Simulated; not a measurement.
```cif
data_structure
_symmetry_space_group_name_H-M 'P 1'
_symmetry_Int_Tables_number 1
_cell_length_a 3.6720
_cell_length_b 3.6720
_cell_length_c 3.3588
_cell_angle_alpha 90.000
_cell_angle_beta 90.000
_cell_angle_gamma 90.000
_cell_volume 45.29
loop_
_atom_site_label
_atom_site_type_symbol
_atom_site_fract_x
_atom_site_fract_y
_atom_site_fract_z
_atom_site_occupancy
Mg1 Mg 0.00000 0.00000 0.00000 1
Mg2 Mg 0.50000 0.50000 0.50000 1
```

Space group I4/mmm. This isn't the usual form at ambient conditions. The cell comes from a database of computed structures, not from a measurement.

Level of theory: DFT PBE, scalar-relativistic, plane waves, PAW.

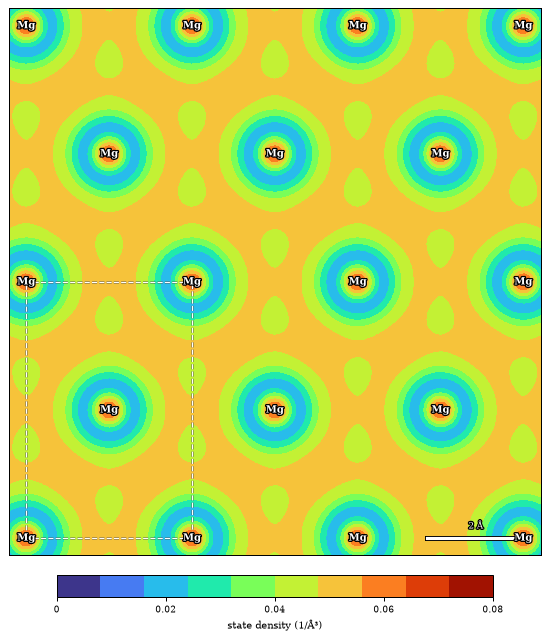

Mg. Density of the Kohn–Sham states from −4.7 to −2.3 eV about the Fermi level (the middle third of the occupied valence band), scaled to one electron a cell: a map on the (11̄0) plane of the conventional cell.

The plotted fields are those of the smooth pseudo-waves, so they aren't physical inside the PAW spheres.

> What is the character of these states?

Projected on a minimal set of atomic orbitals (Löwdin), they are Mg 3s (over 95 %).

Time and hardware: of two timed runs behind this, the shorter needed 5.8 s of wall time and the longer 12 s, on one thread of Arm Neoverse N1. Launch command: `dft run input.yaml --threads 1 --pin off --max-ram 2560MiB --backend cpu --events-out ev --progress --plain --runs-dir out`. The hosts were shared, and the program was a development build.
